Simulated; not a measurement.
Single-point calculation of ZnS (part 2 of 2)

ZnS (slab, 16 atoms in the cell); DFT r2SCAN, scalar-relativistic, plane waves, PAW, no spin polarisation; cutoff 500 eV, 9×9×1 k-mesh, Gaussian smearing of 0.05 eV. The structure derives from an entry of the Crystallography Open Database. It belongs to a series of runs on one base structure; here: (0 0 1) slab cut from the bulk.

Geometry of the input (Å; fractional positions):
```
3.8087  0.0000  0.0000
-1.9044  3.2985  0.0000
0.0000  0.0000  37.6002
S  0.0000  0.0000  0.1995
Zn 0.3333  0.6667  0.2203
S  0.3333  0.6667  0.2825
Zn 0.0000  0.0000  0.3032
S  0.0000  0.0000  0.3652
Zn 0.6667  0.3333  0.3861
S  0.6667  0.3333  0.4482
Zn 0.0000  0.0000  0.4690
S  0.0000  0.0000  0.5310
Zn 0.3333  0.6667  0.5519
S  0.3333  0.6667  0.6140
Zn 0.0000  0.0000  0.6348
S  0.0000  0.0000  0.6968
Zn 0.6667  0.3333  0.7176
S  0.6667  0.3333  0.7798
Zn 0.0000  0.0000  0.8005
```

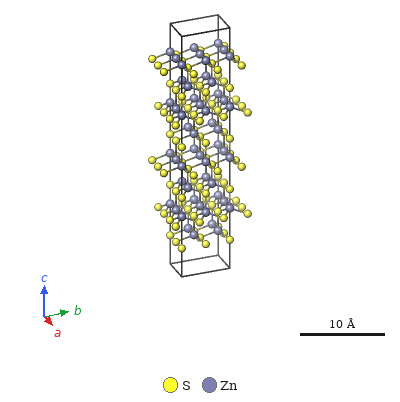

Fig. 1: The input geometry (ball-and-stick view of the 2 × 2 repeat of the cell, with the vacuum cut short, seen slightly off an axis; bonded neighbours outside the cell are drawn too).

**Output, continued**
```
--- Per-component energies (eV) ---
  E_band       = -601.465200
  E_kinetic    = 1896.655172
  E_local      = -124642.883642  (includes V_loc(G=0)·N_el)
  E_nonlocal   = 5171.800276
  E_hartree    = 60712.003315
  E_xc         = -1723.490049
  E_vxc        = -1182.432724  (∫ρ·V_xc dr)
  E_paw        = -19677.829830  (= ΣΔE_a)
  E_vpaw       = -3325.744610  (= ΣTr[D̂ρ^β])
  E_aug_tail   = -0.000511  (compensation charges beyond the density's cutoff)
  E_vtau       = 59.030217  (kinetic-family band-sum trace: ∫τ·v_τ [+ j·A + Jᵃ·Aᵃ] dr)
  E_efield     = 0.014185  (sawtooth field / dipole correction)
  E_vefield    = -1.940767  (∫n·V_field dr)
  E_ewald      = 44401.109686
  E_core_change = -2.339084  (= ΣΔE_core)
  E_smearing   = -0.008232  (= −TS)
  E_closure    = 0.000000  (closes the sum)
  Σ components = -33864.968715   (vs F -33864.968715, Δ=0.00e0)
--- Forces (eV/Å), atoms counted from 1 ---
  atom   1  S      0.00000000    -0.00000000     0.14939177
  atom   2  Zn    -0.00000000     0.00000000    -0.42373560
  atom   3  S     -0.00000000     0.00000000     0.45247782
  atom   4  Zn     0.00000000    -0.00000000    -0.33302600
  atom   5  S     -0.00000000     0.00000000     0.28233853
  atom   6  Zn     0.00000000    -0.00000000    -0.27323725
  atom   7  S      0.00000000    -0.00000000     0.27279329
  atom   8  Zn    -0.00000000     0.00000000    -0.27363009
  atom   9  S      0.00000000    -0.00000000     0.26957581
  atom  10  Zn    -0.00000000     0.00000000    -0.26984343
  atom  11  S     -0.00000000     0.00000000     0.26887948
  atom  12  Zn     0.00000000    -0.00000000    -0.28126615
  atom  13  S      0.00000000     0.00000000     0.23178261
  atom  14  Zn     0.00000000    -0.00000000    -0.36537684
  atom  15  S      0.00000000    -0.00000000     0.55422576
  atom  16  Zn    -0.00000000     0.00000000    -0.26131079
  max |Σ_I F_I| component: 3.89e-5 eV/Å
--- Stress (GPa, compression-positive) ---
       -0.655694      -0.000000      -0.000000
       -0.000000      -0.655694       0.000000
       -0.000000       0.000000       0.738841
  P = ⅓ Tr σ = -0.1908 GPa (-1.908 kbar)
--- Band table (eV; the first three rows and the last of 12) ---
  k-point 0: bands = ["-13.4763", "-12.8797", "-12.4111", "-11.9805", "-11.5531", "-11.1079", "-10.5696", "-9.5046", "-6.5791", "-6.5791", "-6.4625", "-6.1475", "-6.1475", "-6.1185", "-6.1185", "-6.0318", "-5.7019", "-5.7019", "-5.6559", "-5.6559", "-5.5796", "-5.2486", "-5.2486", "-5.2059", "-5.2059", "-5.1889", "-4.8255", "-4.8255", "-4.7990", "-4.7782", "-4.7782", "-4.4879", "-4.3981", "-4.3981", "-4.3564", "-4.3564", "-4.2382", "-3.9481", "-3.9481", "-3.9052", "-3.9052", "-3.8418", "-3.4627", "-3.4627", "-3.4550", "-3.3750", "-3.3750", "-3.1081", "-2.9488", "-2.9488", "-2.4873", "-1.7101", "-0.8637", "-0.6565", "-0.6565", "-0.0701", "-0.0701", "0.0309", "0.3919", "0.3919", "0.8257", "0.8257", "1.0212", "1.2493", "1.2493", "1.6963", "1.6963", "2.0768", "2.2170", "2.2170", "2.5456", "3.0982", "3.0982", "3.9978", "4.2646", "4.6896", "4.9005", "5.4568", "5.7876", "6.4065", "6.4744", "7.1178", "7.1178", "7.1268", "7.5115", "7.7549", "7.7549", "8.0777"]
  k-point 1: bands = ["-13.4001", "-12.8080", "-12.3407", "-11.9112", "-11.4837", "-11.0403", "-10.5042", "-9.4369", "-6.5778", "-6.5587", "-6.4427", "-6.1462", "-6.1312", "-6.1229", "-6.1114", "-6.0196", "-5.7038", "-5.6970", "-5.6560", "-5.6380", "-5.5651", "-5.2467", "-5.2286", "-5.2208", "-5.2035", "-5.1665", "-4.8316", "-4.8081", "-4.7955", "-4.7729", "-4.7563", "-4.4453", "-4.3948", "-4.3781", "-4.3538", "-4.3436", "-4.2001", "-3.9512", "-3.9426", "-3.9050", "-3.8879", "-3.8216", "-3.4900", "-3.4614", "-3.3807", "-3.3591", "-3.3536", "-3.0920", "-2.9556", "-2.9482", "-2.4492", "-1.7394", "-1.2559", "-0.9258", "-0.8311", "-0.6282", "-0.2706", "-0.2348", "0.0456", "0.2327", "0.2452", "0.6424", "0.6668", "0.9862", "1.0930", "1.1510", "1.5414", "1.6225", "2.0688", "2.3018", "2.4924", "2.6072", "2.9473", "4.5320", "4.7075", "5.2121", "5.4236", "5.9820", "6.3066", "6.4817", "6.7207", "7.0055", "7.2640", "7.4220", "7.5127", "7.6225", "7.8605", "8.0334"]
  k-point 2: bands = ["-13.1957", "-12.6175", "-12.1532", "-11.7272", "-11.2993", "-10.8610", "-10.3315", "-9.2576", "-6.5660", "-6.5084", "-6.3856", "-6.1392", "-6.1268", "-6.1136", "-6.0667", "-5.9802", "-5.7047", "-5.6865", "-5.6508", "-5.5874", "-5.5183", "-5.2394", "-5.2333", "-5.2030", "-5.1691", "-5.1134", "-4.8314", "-4.7972", "-4.7841", "-4.7364", "-4.6880", "-4.4089", "-4.3819", "-4.3534", "-4.3183", "-4.2753", "-4.0758", "-3.9426", "-3.9323", "-3.8968", "-3.8373", "-3.7685", "-3.5002", "-3.4548", "-3.3421", "-3.2996", "-3.2560", "-3.1085", "-2.9709", "-2.9432", "-2.6699", "-2.2304", "-1.9325", "-1.6973", "-1.2364", "-1.2329", "-1.1716", "-0.6827", "-0.6179", "-0.4570", "-0.1673", "-0.1404", "0.2241", "0.2961", "0.4842", "0.7263", "0.9349", "1.1791", "1.5627", "1.7184", "2.5643", "2.5748", "2.5929", "4.8396", "5.2581", "5.7010", "5.8226", "6.3554", "6.5478", "6.6280", "6.7810", "7.2602", "7.4620", "7.5281", "7.7726", "7.8849", "7.9999", "8.2006"]
  k-point 11: bands = ["-12.6262", "-12.1076", "-11.6438", "-11.2346", "-10.7982", "-10.3819", "-9.8725", "-8.7799", "-6.4645", "-6.2706", "-6.2106", "-6.1372", "-6.0486", "-6.0085", "-5.9197", "-5.7120", "-5.6569", "-5.6364", "-5.5619", "-5.3720", "-5.2331", "-5.2161", "-5.1398", "-5.1147", "-5.0171", "-4.8139", "-4.7669", "-4.7522", "-4.7054", "-4.5227", "-4.5035", "-4.3959", "-4.3846", "-4.3462", "-4.2877", "-4.2623", "-4.1617", "-3.9633", "-3.9099", "-3.8876", "-3.8084", "-3.7742", "-3.6129", "-3.5472", "-3.4851", "-3.4685", "-3.4019", "-3.3611", "-3.2228", "-3.1140", "-2.9746", "-2.9430", "-2.9367", "-2.6830", "-2.6549", "-2.5340", "-2.4326", "-2.0073", "-1.8572", "-1.6938", "-1.4276", "-1.4019", "-1.3943", "-0.8969", "-0.6996", "-0.5271", "-0.4565", "0.0558", "0.4480", "0.6003", "1.0657", "2.4199", "3.2913", "5.3840", "5.5290", "6.2921", "6.4398", "6.6795", "7.2526", "7.3218", "7.3897", "7.7986", "8.0780", "8.0784", "8.2824", "8.5702", "8.6614", "8.8459"]
```

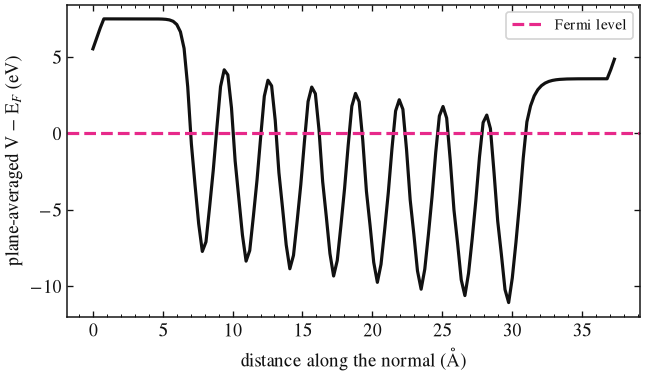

Fig. 2: Plane average of the electrostatic potential energy of an electron across the cell, from the Fermi level. The vacuum level lies 3.56 eV above the Fermi level on the upper side and 7.48 eV on the lower.

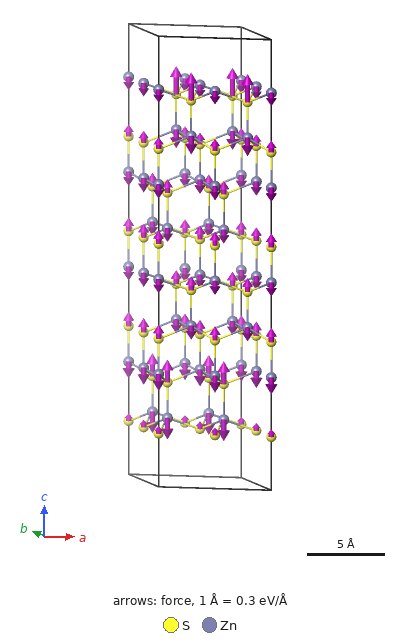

Fig. 3: Forces on the atoms as pink arrows (ball-and-stick view of the 2 × 2 repeat of the cell, with the vacuum cut short, seen slightly off an axis). The largest act on S15 (0.55 eV/Å); S3 (0.45 eV/Å); Zn2 (0.42 eV/Å); Zn14 (0.37 eV/Å), among others. Atoms are counted from 1 in the order of the input and aren't labelled in the picture. The geometry is not a stationary point of this energy.

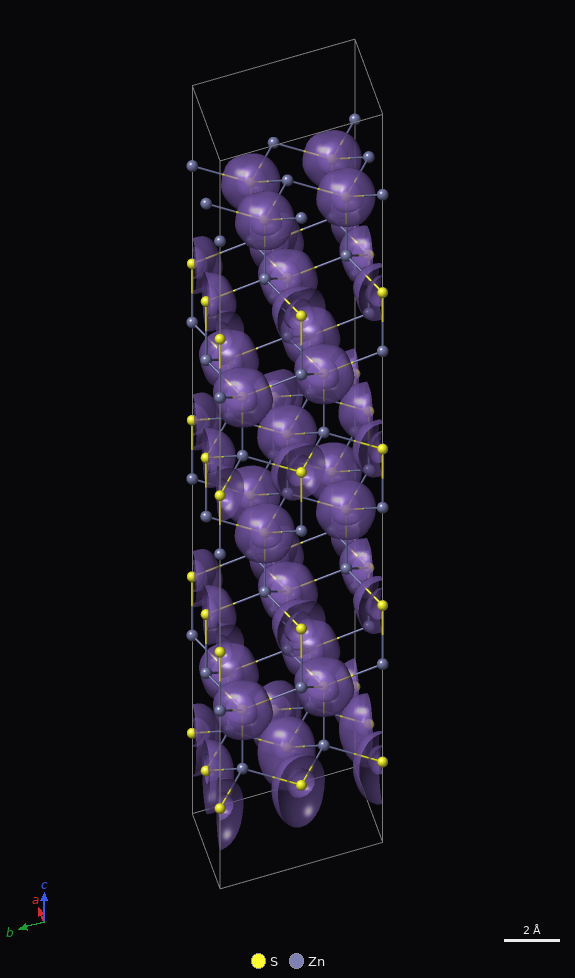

Fig. 4: Isosurface of the electron localisation function at 0.75 (purple), seen at an oblique angle. Core shells and regions of very low density are left out. Sticks mark near contacts. Counts are for one cell; the picture repeats the cell along the surface. Along the contacts the grid gives the following. Zn–S (2.33 Å): the ELF is about 0.55 at the midpoint; a polar contact without a shared pair, in a metal. The plotted fields are those of the smooth pseudo-waves, so they aren't physical inside the PAW spheres.

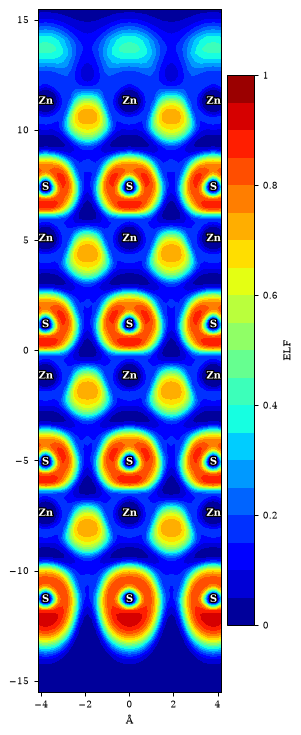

Fig. 5: Electron localisation function on the (11̄0) plane of the calculation cell, a cut from vacuum to vacuum. The plane passes through S and Zn nuclei. Zn–S (2.33 Å): the ELF is about 0.55 at the midpoint (a polar contact without a shared pair, in a metal).

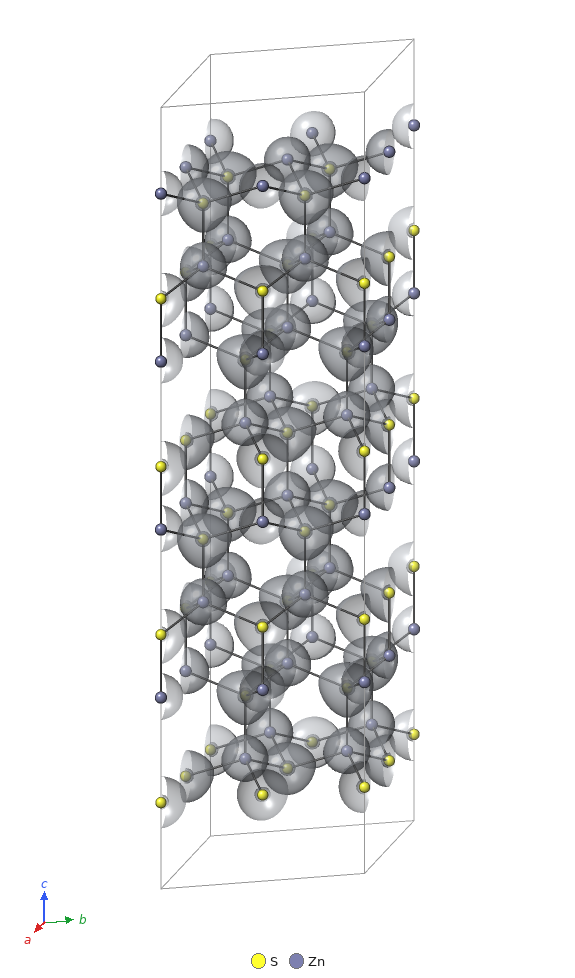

Fig. 6: Isosurface of the valence electron density at 0.6 e/Å³ (grey), seen slightly off an axis. Sticks mark near contacts. At this value the density breaks into separate islands; it holds about 70 % of the electrons treated as valence. It is pinched off along the Zn–S (2.33 Å) contacts. On the grid the lowest density along these lines, outside the cores, is 0.45 e/Å³ (Zn–S, 2.33 Å).

**Summary**

```csv
quantity,value
outcome,converged
electrons treated,144
free energy,−33864.9687 eV
"work function, top face",3.56 eV
"work function, bottom face",7.48 eV
Fermi energy,2.614 eV
gap on the k-point mesh,none (metallic)
work function (upper face),3.56 eV
largest force (length of the vector),0.554 eV/Å
hardware,"4 threads of Arm Neoverse V2, 24 GiB of memory available, shared host"
wall time,65 s (CPU time 4.2 min)
peak memory,2.2 GiB
```

**Remarks**

The program warns: the exchange-correlation potential is rough where the density is thin.
